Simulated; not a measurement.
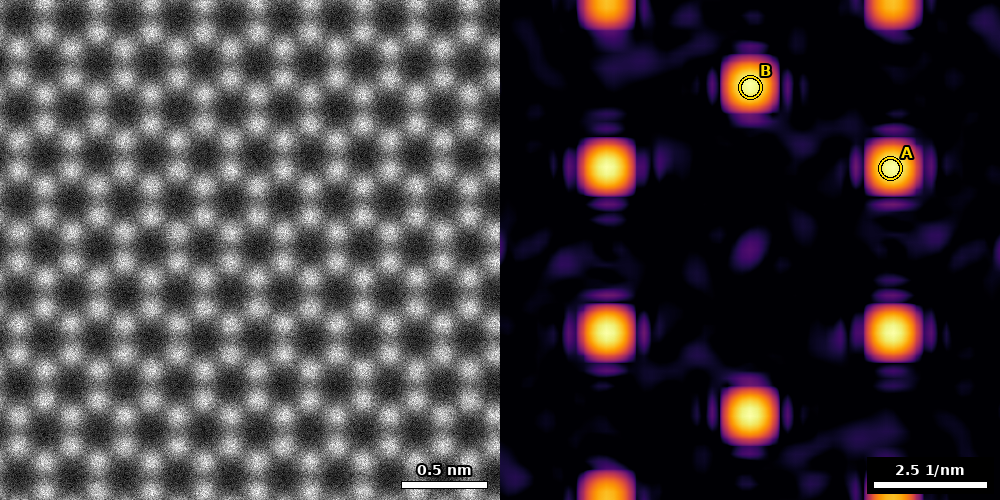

iDPC-like image of a crystal. Simulated as the projected potential of neutral atoms (B = 0.5 Å²) blurred by a 0.96 Å probe, the thin-sample limit of integrated differential phase contrast. The display is stretched by a gamma of 0.8; percentages refer to the linear signal. Shot noise was added.

The right panel is the modulus of the image's Fourier transform on a logarithmic scale.

### Which lattice spacings do the marked spots stand for, and what angle do A and B enclose?

A: 2.8 Å, B: 2.8 Å; A and B enclose about 60°.

The crystal is GaN (P6_3mc, No. 186) along [001]; the spots are (-1 1 0) and (-1 0 0). Structure used: coordinates from a relaxation with the program, DFT PBEsol, scalar-relativistic, plane waves, PAW.

The PBEsol cell relaxation behind this (4 atoms in its input) took 39 s (wall time) on 4 threads of Intel Xeon at 2.5 GHz (Skylake/Cascade Lake), with a peak memory of 0.48 GiB. The host was shared, so the time is rough. The program was a development build.
